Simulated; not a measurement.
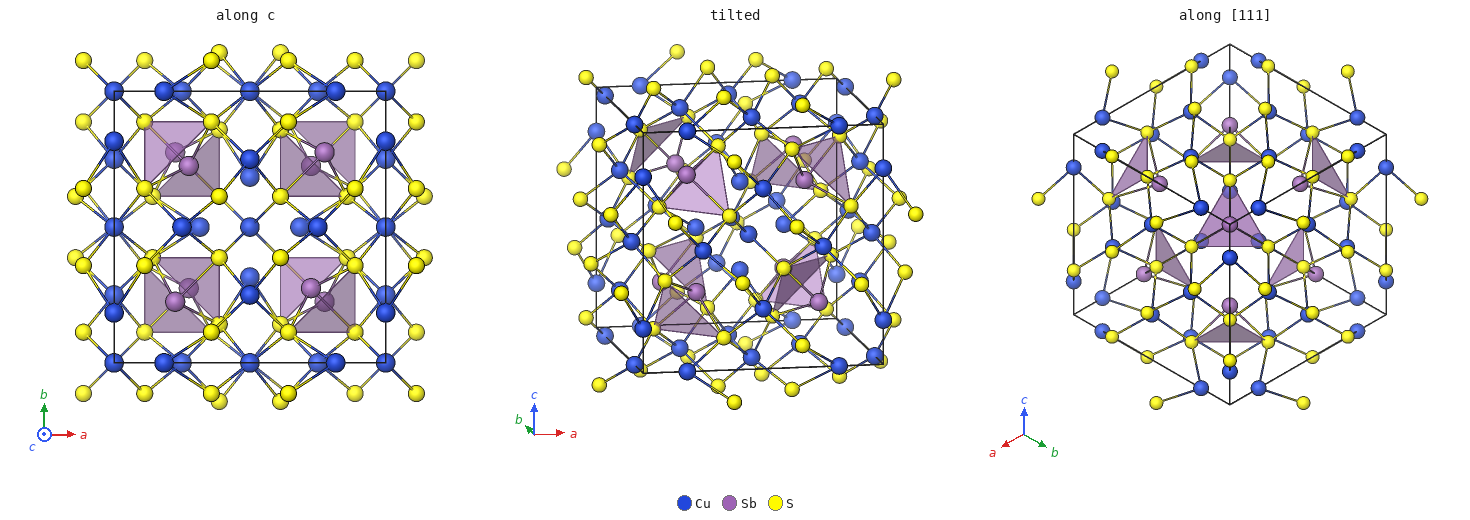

Crystal structure, polyhedral style, seen along the c axis, slightly off an axis and along [111]. Lines trace the edges of the conventional unit cell. Some neighbours outside the box are added.

Cell constants: a = 10.09 Å, b = 10.09 Å, c = 10.09 Å, α = 90.00°, β = 90.00°, γ = 90.00°.

Bond cut-offs: Cu–S up to 2.95 Å, S–Sb up to 3.10 Å (cut-off distances).

The composition is Cu3SbS3.

What are the crystal system and the lattice centring?

Body-centred cubic.

Which atoms are bonded to Sb?

Each Sb has three S in a trigonal pyramidal arrangement at about 2.5 Å. Some metal-metal contacts may not be counted.

Give the coordination environment of S.

Three Cu and one Sb in a distorted tetrahedral arrangement (about 2.3 to 2.4 Å to Cu, 2.5 Å to Sb).

What is the topology of the bonding, in broad terms?

The bonds build a three-dimensional framework.

Starting structure: a structure listed in the Materials Project. Earlier steps of the study may have refined or changed the cell and positions. It was set up as input for a calculation with the program.

Cost: the run behind this (28 atoms in its input) was stopped at its time limit after 4.5 min of wall time on one thread of Arm Neoverse V1. Command: `dft run input.yaml --threads 1 --pin off --max-ram 2560MiB --backend cpu --events-out ev --progress --plain --runs-dir out`. The host was shared, so the time is rough. The program was a development build.
